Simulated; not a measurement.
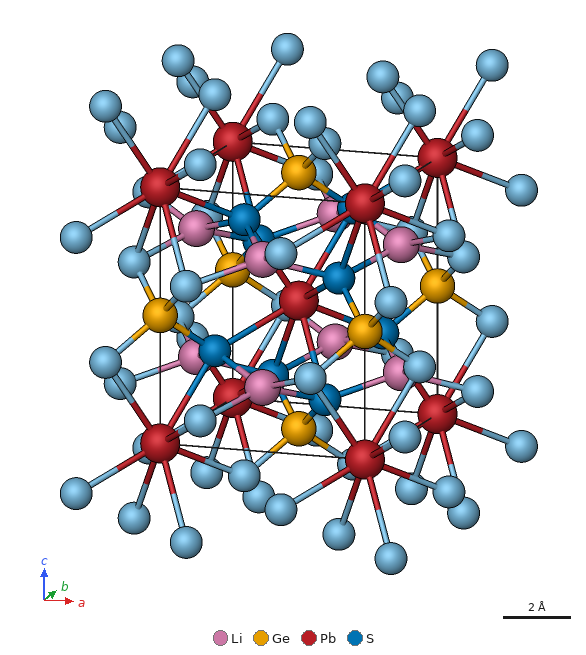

This ball-and-stick model is shown slightly off an axis. Lines trace the edges of the conventional unit cell. Bonds that leave the box are completed with the atoms at their other ends, in fainter colours.

Lattice: a = 6.519 Å, b = 6.519 Å, c = 7.883 Å, α = 90.00°, β = 90.00°, γ = 90.00°.

The bonds drawn are Ge–S up to 2.79 Å, Li–S up to 3.03 Å, Pb–S up to 3.26 Å (cut-off distances).

The composition is Li₂GePbS₄.

**Lattice type?**

Body-centred tetragonal.

**Space group?**

I-42m (No. 121), with Li on 4d, Ge on 2b, Pb on 2a and S on 8i.

**How many atoms is each element bonded to?**

Numbers of bonded neighbours, as drawn: Li 4, Ge 4, Pb 8 and S 5.

Provenance: a structure listed in the Materials Project. Earlier steps of the study may have refined or changed the cell and positions. The program was used for an electronic-structure calculation on it.

Run time: the r2SCAN single point behind this (8 atoms in its input) needed 6.3 s of wall time on 4 threads of Intel Xeon 6975P-C (Granite Rapids), with a peak memory of 0.9 GiB. The host was shared, so the time is rough. The program was a development build.
